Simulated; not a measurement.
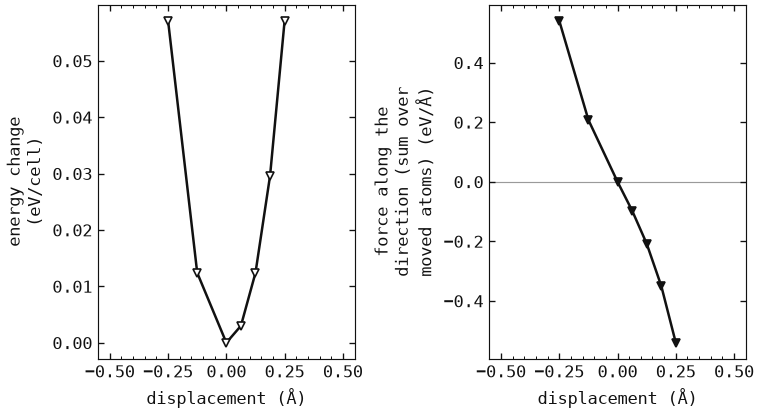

The figure shows the energy change and force along the direction (sum over moved atoms) against displacement for PbF₂, space group Fm-3m (No. 225).

The given structure:
```
CELL_PARAMETERS angstrom
0.00000 2.96985 2.96985
2.96985 0.00000 2.96985
2.96985 2.96985 0.00000
ATOMIC_POSITIONS crystal
Pb 0.00000 0.00000 0.00000
F 0.25000 0.25000 0.25000
F 0.75000 0.75000 0.75000
```

Method: all atoms of one element of a crystal moved along a line, all else fixed, by plane-wave density functional theory with PAW datasets, free energies less that of the undisturbed cell; scalar-relativistic. Level: PBE, no spin polarisation.

wave cutoff 420 eV; k mesh 8×8×8; occupations Gaussian; smearing width 0.05 eV; k shift (0, 0, 0) (mesh steps); start as given; moved element Pb; direction (0.5774, −0.5774, −0.5774) (Cartesian unit vector).

The points at displacement −0.375, −0.125, 0.25 and 0.5 follow from computed ones by symmetry.

The points at displacement −0.5000 Å, −0.3750 Å, 0.3125 Å, 0.3750 Å, 0.4375 Å and 0.5000 Å are left out of the plot. What values does the calculation give there?

```json
{"displacement (Å)": "-0.5000", "energy change (eV/cell)": "0.3765", "force along the direction (sum over moved atoms) (eV/Å)": "2.42"}
{"displacement (Å)": "-0.3750", "energy change (eV/cell)": "0.1600", "force along the direction (sum over moved atoms) (eV/Å)": "1.18"}
{"displacement (Å)": "0.3125", "energy change (eV/cell)": "0.0987", "force along the direction (sum over moved atoms) (eV/Å)": "-0.81"}
{"displacement (Å)": "0.3750", "energy change (eV/cell)": "0.1600", "force along the direction (sum over moved atoms) (eV/Å)": "-1.18"}
{"displacement (Å)": "0.4375", "energy change (eV/cell)": "0.2490", "force along the direction (sum over moved atoms) (eV/Å)": "-1.70"}
{"displacement (Å)": "0.5000", "energy change (eV/cell)": "0.3765", "force along the direction (sum over moved atoms) (eV/Å)": "-2.42"}
```

Note: reference crystal is not relaxed.

Time and hardware: 7 of the runs behind this (PBE single point; inputs of 3 atoms) needed 2.1 to 7.5 s of wall time each (median 5.2 s), on one thread of Arm Neoverse V1. Launch command: `dft run input.yaml --threads 1 --pin off --max-ram 2560MiB --backend cpu --events-out ev --progress --plain --runs-dir out`. The hosts were shared, so the times are rough. The program was a development build.
